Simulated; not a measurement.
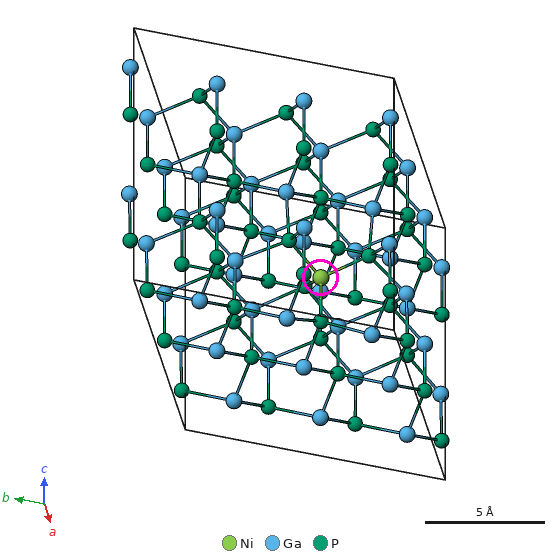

Shown here is a ball-and-stick view of the crystal, taken from a general direction. The edges of the supercell are marked. The host is GaP, in a cell of 72 sites, and the cell carries a charge of +1. A ring marks the defect's site.

Name the defect and give its surroundings.

Nickel on a gallium site (a substitutional impurity). It is bonded to four P in a tetrahedral arrangement at about 2.2 Å.

Method used: DFT PBE, scalar-relativistic, plane waves, PAW. It ran with an energy cutoff of 420 eV, 1×1×1 k-points, Gaussian smearing of 0.01 eV, collinear spins.

Is a magnetic moment found?

No net moment in this solution.

The atoms were relaxed in the host's cell with DFT PBE, scalar-relativistic, plane waves, PAW.

Cost: the PBE relaxation behind this (72 atoms in its input) needed 1.7 min of wall time on 4 threads of Arm Neoverse V1, with a peak memory of 3.4 GiB. The machine was shared, and the program was a development build.
